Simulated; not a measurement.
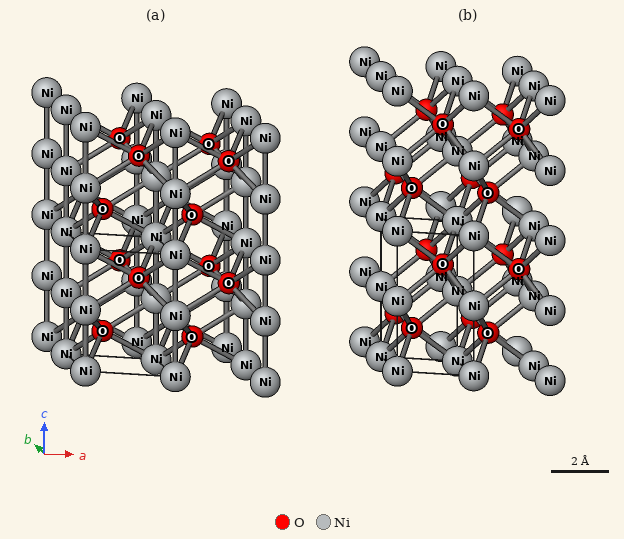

The structure of solid NiO (a generated structure, set up in P6_3/mmc) (coarse preliminary run) before (left) and after (right) a relaxation, at one scale.

Style: ball-and-stick. Shown: the cell of the calculation, repeated 2 × 2 × 2 with one cell outlined, slightly off an axis.

Case: Pt → Ni, Te → O on all its sites, cell and atoms relaxed.

Theory: DFT PBEsol, scalar-relativistic, plane waves, PAW. Set-up: plane-wave cutoff 420 eV; k-point mesh 6 × 6 × 6; occupations gaussian; smearing width 0.1 eV; collinear spin; cell and atoms relaxed; force threshold 0.05 eV/Å; at most 60 steps.

> Describe what moved and what it gained.

The atoms keep their places relative to the cell (all moves are under 0.005 Å). Cell: a = b 3.322 → 2.821 Å (−15.1 %), c 4.359 → 5.002 Å (+14.8 %). Volume −17.2 %. Near-neighbour distances that change, for instance: Ni–Ni 2.179 → 2.501 Å, Ni–O 2.206 → 2.053 Å. Bond angles that change, for instance: Ni–O–Ni 59.2° → 75.0°, Ni–O–Ni 97.7° → 86.8°, O–Ni–O 97.7° → 86.8°. The space group stays P6_3/mmc (No. 194). The energy falls by 1.472 eV per cell of the calculation in 7 accepted moves (10 points after the start). All forces vanish by symmetry, so only the cell relaxes. The pressure goes from −14.79 to 0.00 GPa. The line search rejected the trial step at point 4 of the run, counted from 0. At 2 points the geometry stayed and the basis and grid were re-selected for the new cell (energy shift of 24.0 meV per cell of the calculation at most each time). The program noted that the starting moments weren't kept.

The PBEsol cell relaxation behind this (4 atoms in its input) took 34 s of wall time on one thread of Intel Xeon 6975P-C (Granite Rapids), with a peak memory of 0.42 GiB. The command was `dft run input.yaml --threads 1 --pin off --max-ram 2560MiB --backend cpu --events-out ev --progress --plain --runs-dir out`. The host was shared, and the program was a development build.
